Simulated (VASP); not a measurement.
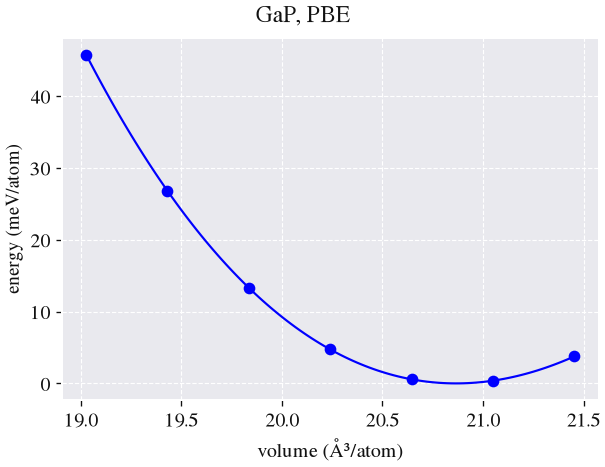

The plot gives the computed energy against volume for GaP, space group F-43m (No. 216).

The given structure:
```xyz
2
Lattice="0.0000 2.7252 2.7252 2.7252 0.0000 2.7252 2.7252 2.7252 0.0000" Properties=species:S:1:pos:R:3 pbc="T T T"
Ga    0.0000    0.0000    0.0000
P     4.0879    4.0879    4.0879
```

Method: plane-wave DFT, no spin polarisation; energies at scaled volumes of the given cell, shape and fractions fixed, counted from the fit's minimum, third-order Birch-Murnaghan fit (VASP 6.6.1). Level: PBE.

| setting | value |
| --- | --- |
| k mesh | 8×8×8 |
| occupations | Fermi–Dirac |
| smearing width | 0.05 eV |
| potentials | VASP PAW PBE potentials, recommended |
| wave cutoff | 520 eV |

This calculation gives: equilibrium volume 20.87 Å³/atom and bulk modulus 76.4 GPa.

Now Ga is replaced by B on all its sites, which gives BP in the same structure. The second calculation uses k mesh 10×10×10. Predict the effect.

The equilibrium volume falls from 20.87 to 11.75 Å³/atom (−44 %) and the bulk modulus rises from 76.4 to 161.7 GPa (+112 %).

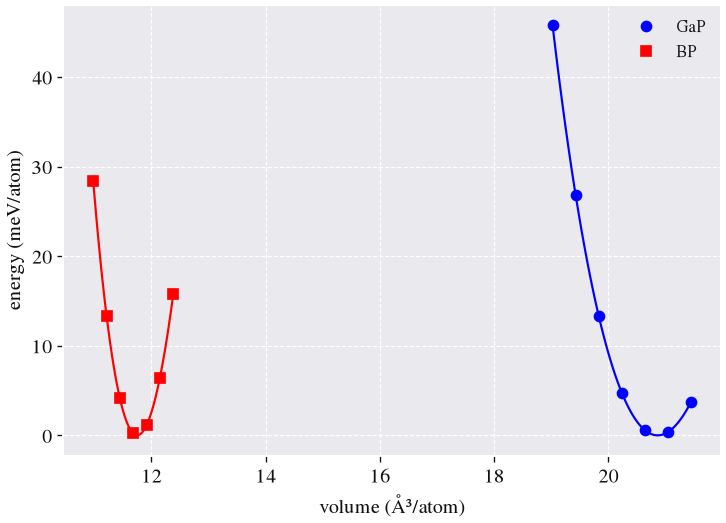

The two results together.

V0 and the bulk modulus come from third-order Birch–Murnaghan fits.

Wall times with 2 atoms in the input: PBE single point (2 runs), 10 to 13 s each; PBE equation of state (14 runs), 7 s to 1.8 min each. They ran on one MPI rank of Intel Xeon 6975P-C (Granite Rapids) or Intel Xeon Platinum 8488C (Sapphire Rapids). Launch command: `mpirun -np 1 vasp_std > vasp.out`. This isn't a like-for-like benchmark. The hosts were shared with other jobs, which can slow a run.
